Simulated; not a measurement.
# InRh: single-point calculation

The run: single-point calculation of InRh (Pm-3m, 2 atoms in the cell). Method and program: DFT, LDA, all-electron LAPW, scalar-relativistic; levels and slopes on a fine mesh, independent-particle optical spectra, no spin polarisation.

The structure derives from an entry of the Crystallography Open Database.

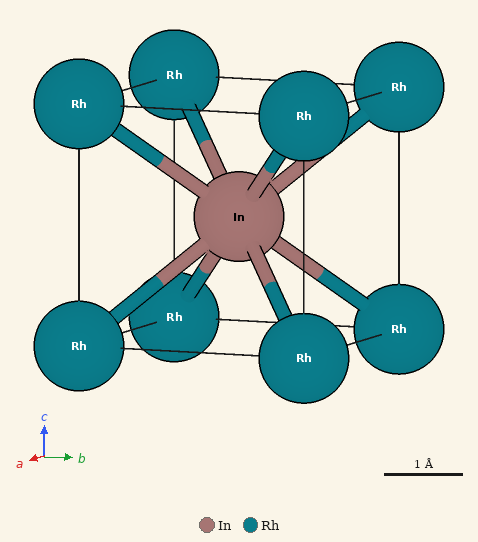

Figure 1. The structure as given in the input (ball-and-stick view of the cell of the calculation, seen slightly off an axis). An atom can appear more than once, as a periodic image.

## The input
```yaml
crystal:
  lattice:
    - [3.16058513115, 0.0, 0.0]
    - [0.0, 3.16058513115, 0.0]
    - [0.0, 0.0, 3.16058513115]
  atoms:
    - { symbol: In, position: [0.5, 0.5, 0.5] }
    - { symbol: Rh, position: [0.0, 0.0, 0.0] }
kpoints:
  mp_grid: { grid: [12, 12, 12] }
scf:
  occupations: { method: fermi_dirac, width: 0.08 }
hamiltonian:
  xc: lda
  pseudopotentials: { kind: all_electron, lapw: { basis_error: 0.001 } }
output:
  forces: true
  stress: true
  eigenvalues: true
  eigenstates:
    nscf_kmesh: { grid: [16, 16, 16] }
    de_dk: true
    e_range: [-14, 14]
  optics:
    e_range: [0, 25]
    de: 0.2
    sigma: 0.15
    bands: { spectra_wanted_up_to: 25 }
    nscf_kmesh: { grid: [16, 16, 16] }
    drude_damping: 0.1
checkpoint:
  write: ck
  write_wavefunctions: false
```

Run on 1 thread of Arm Neoverse V2, 24 GiB of memory available, shared host.

Command:
```bash
dft run input.yaml --threads 1 --pin off --max-ram 3072MiB --backend cpu --events-out ev --progress --plain --runs-dir out
```

## Output
```
LAPW: plane waves up to 8.409 Å⁻¹, error target 1.0e-3 eV per atom; small_component_spin mean_spin; Rh in spheres of 1.361 Å, 27 of its electrons in bands, Dirac shells []; In in spheres of 1.377 Å, 21 of its electrons in bands, Dirac shells [] (how accurate: hamiltonian.pseudopotentials.lapw.basis_error, Limitations)
Engine: dft, aarch64-unknown-linux-gnu
Pseudopotentials: kind: all_electron
Pseudopotential: In, LAPW, valence charge 21, lapw/all_electron/scalar/gaussian/In, Koelling and Harmon's equation, gaussian nucleus
Pseudopotential: Rh, LAPW, valence charge 27, lapw/all_electron/scalar/gaussian/Rh, Koelling and Harmon's equation, gaussian nucleus
Functional definition: SPW92
  exchange = slater_x
  correlation = pw_c
Crystal: 2 atoms, lattice volume = 31.572 Å³
Basis set: ecut = 269.39319021397694 eV, 305 PW (Γ), exchange–correlation at level 2
Bands: 29, of which v1, the nominal top of the filled ones, is band 24 counted from 1 (23 counted from 0)
Symmetry: 48 space group operations
Space group: Pm-3m (ITA 221), of the structure as read, at distance tolerance 3.2e-5 Å
k-points: 84 of 1728
Non-local potential: In, projectors of the file, none
Non-local potential: Rh, projectors of the file, none
Initial density: superposition of atomic densities (chi_scale 0.1, normalization cell, long waves kept (reshape's long-wave potential 0.00 eV rms))
Initial wavefunctions: plane waves of lowest kinetic energy (no species holds an atomic orbital)
Functional: x = slater, c = lda
iter 1 solved again at ethr=2.42e-4 eV; its pass at ethr=1.00e-1 eV (dr2=1.16e-1 eV) is discarded
SCF iter   1: F=—  HF=-289969.841787 eV  |F-HF|=—  |Δ(HF+E_count)|=         —  Δρ=2.19e-2  dr2=1.17e-1  ethr=2.42e-4  ⟨swp⟩=3.0  Hψ=16541  notcnv=0
preconditioner: auto → Kerker (q_TF=auto, 2.926 Å⁻¹)  [metal: Δε(μ)=0.030 eV  Ē_g=14.607 eV  σ=0.080 eV  W_gap=0.09  n_scr=18 (ndim 8)  ℏωp=31.0 eV  f_vac=0.000  D(μ)=1.08/eV (n_scr^D=6)]
SCF iter   2: F=—  HF=-289969.651754 eV  |F-HF|=—  |Δ(HF+E_count)|=   1.90e-1  Δρ=1.86e-2  dr2=2.13e-1  ethr=2.42e-4  ⟨swp⟩=2.0  Hψ=7393  notcnv=0  defer=1
SCF iter   3: F=—  HF=-289969.571470 eV  |F-HF|=—  |Δ(HF+E_count)|=   8.03e-2  Δρ=1.03e-2  dr2=4.29e-2  ethr=2.42e-4  ⟨swp⟩=2.0  Hψ=7127  notcnv=0
SCF iter   4: F=—  HF=-289969.555326 eV  |F-HF|=—  |Δ(HF+E_count)|=   1.61e-2  Δρ=7.41e-3  dr2=3.21e-2  ethr=8.94e-5  ⟨swp⟩=2.0  Hψ=6792  notcnv=0
SCF iter   5: F=—  HF=-289969.546237 eV  |F-HF|=—  |Δ(HF+E_count)|=         —  Δρ=3.07e-3  dr2=5.38e-3  ethr=6.69e-5  ⟨swp⟩=2.0  Hψ=6732  notcnv=0
the basis was enlarged: its passes take 87.5 KiB over the memory plan, 1 of 1 planned eigensolver slots
iter 6 solved again at ethr=2.18e-7 eV; its pass at ethr=1.12e-5 eV (dr2=1.05e-4 eV) is discarded
SCF iter   6: F=—  HF=-289969.545514 eV  |F-HF|=—  |Δ(HF+E_count)|=   7.23e-4  Δρ=5.34e-4  dr2=1.04e-4  ethr=2.18e-7  ⟨swp⟩=2.0  Hψ=11999  notcnv=0
SCF iter   7: F=—  HF=-289969.545515 eV  |F-HF|=—  |Δ(HF+E_count)|=   6.44e-7  Δρ=2.57e-4  dr2=2.44e-5  ethr=2.17e-7  ⟨swp⟩=2.0  Hψ=7006  notcnv=0
SCF iter   8: F=—  HF=-289969.545509 eV  |F-HF|=—  |Δ(HF+E_count)|=   5.69e-6  Δρ=4.16e-5  dr2=5.94e-7  ethr=5.08e-8  ⟨swp⟩=2.0  Hψ=7006  notcnv=0
SCF iter   9: F=—  HF=-289969.545509 eV  |F-HF|=—  |Δ(HF+E_count)|=   1.87e-8  Δρ=1.38e-5  dr2=5.95e-8  ethr=1.24e-9  ⟨swp⟩=2.0  Hψ=7006  notcnv=0
SCF iter  10: F=—  HF=-289969.545509 eV  |F-HF|=—  |Δ(HF+E_count)|=   9.26e-9  Δρ=4.91e-6  dr2=8.45e-9  ethr=1.24e-10  ⟨swp⟩=2.0  Hψ=7006  notcnv=0
SCF iter  11: F=—  HF=-289969.545509 eV  |F-HF|=—  |Δ(HF+E_count)|=   3.61e-9  Δρ=1.52e-6  dr2=8.22e-10  ethr=1.76e-11  ⟨swp⟩=2.0  Hψ=7006  notcnv=0
SCF iter  12: F=—  HF=-289969.545509 eV  |F-HF|=—  |Δ(HF+E_count)|=  3.49e-10  Δρ=5.19e-7  dr2=7.01e-11  ethr=5.11e-12 (applied; sched 1.71e-12)  ⟨swp⟩=2.0  Hψ=7006  notcnv=0
SCF iter  13: F=—  HF=-289969.545509 eV  |F-HF|=—  |Δ(HF+E_count)|=  1.75e-10  Δρ=2.00e-7  dr2=9.73e-12  ethr=5.11e-12 (applied; sched 1.00e-12)  ⟨swp⟩=2.0  Hψ=7006  notcnv=0
SCF iter  14: F=-289969.545509 eV  HF=-289969.545509 eV  |F-HF|=0.00e0  |Δ(HF+E_count)|=  3.49e-10  Δρ=8.42e-8  dr2=1.43e-12  ethr=5.11e-12 (applied; sched 1.00e-12)  ⟨swp⟩=2.0  Hψ=7006  notcnv=0
SCF 1 converged in 14 iterations: F = -289969.545509 eV  dr2 = 1.43e-12
```

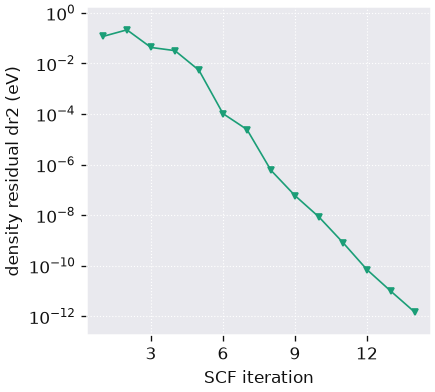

Figure 2. Convergence of the self-consistent field: density residual dr2 against the SCF iteration. The residual falls almost steadily, with no more than small rises.

```
NSCF: frozen V_eff on 165 k-points
NSCF: frozen V_eff on 165 k-points
SCF converged after 14 iterations
Free energy (F): -289969.545509 eV
Harris-Foulkes:  -289969.545509 eV  (|F-HF|=0.00e0)
Internal energy: -289969.521684 eV  (E = F + TS)
E sigma→0 (E₀):  -289969.533597 eV
Entropy (-TS):   -0.023825 eV (-11.913 meV/atom)
Fermi energy:    22.317684 eV
--- Per-component energies (eV) ---
  E_band       = -3186.397603
  E_kinetic    = 303247.128215
  E_xc         = -7869.381029
  E_electrostatic = -585347.268869  (all electrons and nuclei)
  E_smearing   = -0.023825  (= −TS)
  E_closure    = 0.000000  (closes the sum)
  E_atoms      = -289956.722032  (free atoms, spherical and without spin; not in F)
  Σ components = -289969.545509   (vs F -289969.545509, Δ=0.00e0)
  Basis errors (estimates in eV, not in F): energy 2.7e-4 per atom: plane waves 2.4e-4 (1.2e-4 summed), levels above the bands 4.4e-35, relativity 4.7e-9, radial functions 3.7e-5, core shells 2.3e-7; eigenvalues (radial functions only) 2.4e-6; not estimated: angular momenta, meshes, grids; target (lapw.basis_error) 1.0e-3; muffin-tin radii Rh 1.361 Å, In 1.377 Å
--- Forces (eV/Å), atoms counted from 1 ---
  atom   1  In    -0.00000000     0.00000000     0.00000000
  atom   2  Rh    -0.00000000     0.00000000    -0.00000000
  max |Σ_I F_I| component: 3.02e-30 eV/Å
--- Stress (GPa, compression-positive) ---
        0.096996       0.000000       0.000000
        0.000000       0.096996       0.000000
        0.000000       0.000000       0.096996
  P = ⅓ Tr σ = 0.0970 GPa (0.970 kbar)
--- Band table (eV; the first three rows and the last of 84) ---
  k-point 0: bands = ["-274.1197", "-274.1197", "-274.1003", "-274.1003", "-274.1003", "-92.8116", "-55.7672", "-51.4130", "-51.4130", "-51.4130", "-23.7451", "-23.7451", "-23.7451", "7.2844", "7.2844", "7.8437", "7.8437", "7.8437", "11.5261", "18.7757", "18.7757", "21.0541", "21.0541", "21.0541", "26.9102", "26.9102", "26.9102", "33.6109", "34.4543"]
  k-point 1: bands = ["-274.1197", "-274.1197", "-274.1003", "-274.1003", "-274.1003", "-92.8116", "-55.7669", "-51.4136", "-51.4130", "-51.4130", "-23.7504", "-23.7448", "-23.7448", "7.2907", "7.3166", "7.8347", "7.8347", "7.8470", "11.6488", "18.7726", "18.7941", "20.9145", "20.9145", "21.0448", "26.2167", "27.2000", "27.2000", "33.8740", "34.3115"]
  k-point 2: bands = ["-274.1197", "-274.1197", "-274.1003", "-274.1003", "-274.1003", "-92.8115", "-55.7662", "-51.4151", "-51.4128", "-51.4128", "-23.7649", "-23.7438", "-23.7438", "7.3078", "7.4042", "7.8103", "7.8103", "7.8560", "12.0154", "18.7643", "18.7988", "20.5765", "20.5765", "21.0193", "24.8057", "27.9884", "27.9884", "33.8901", "33.9422"]
  k-point 83: bands = ["-274.1197", "-274.1197", "-274.1003", "-274.1003", "-274.1003", "-92.8104", "-55.7539", "-51.4208", "-51.4208", "-51.4208", "-23.8084", "-23.8084", "-23.8084", "7.4922", "7.4922", "7.4922", "8.1446", "8.1446", "17.3054", "17.3054", "17.3054", "21.8419", "21.8419", "22.5514", "26.7345", "26.7345", "26.7345", "28.1924", "28.1924"]
--- Fermi surface from the table of eigenstates, both spin states counted (twice the sheets' area in a run without spin) ---
  How far the three rows differ hints at the mesh's error and does not bound it.
  reading                E - E_F (eV)   area (Å⁻²)  resistivity times mean free path along x, y, z (Ω·m²), under one mean free path over the surface
  by tetrahedra                0.0601       28.030  1.0907e-15  1.0907e-15  1.0907e-15
  by the states' slopes        0.0392       27.408  1.1154e-15  1.1154e-15  1.1154e-15
  on every second point        0.1014       26.304  1.1622e-15  1.1622e-15  1.1622e-15
```

## Summary

```csv
quantity,value
outcome,converged
space group (tolerance 0.01 Å),Pm-3m (221)
electrons in bands (core shells apart),48
free energy,−289969.5455 eV
Fermi energy,22.318 eV
pressure,0.10 GPa
largest force (length of the vector),under 0.001 eV/Å
wall time,2.2 min
peak memory,0.47 GiB
```

Warnings of the run: the optical spectrum is taken on partly filled bands.
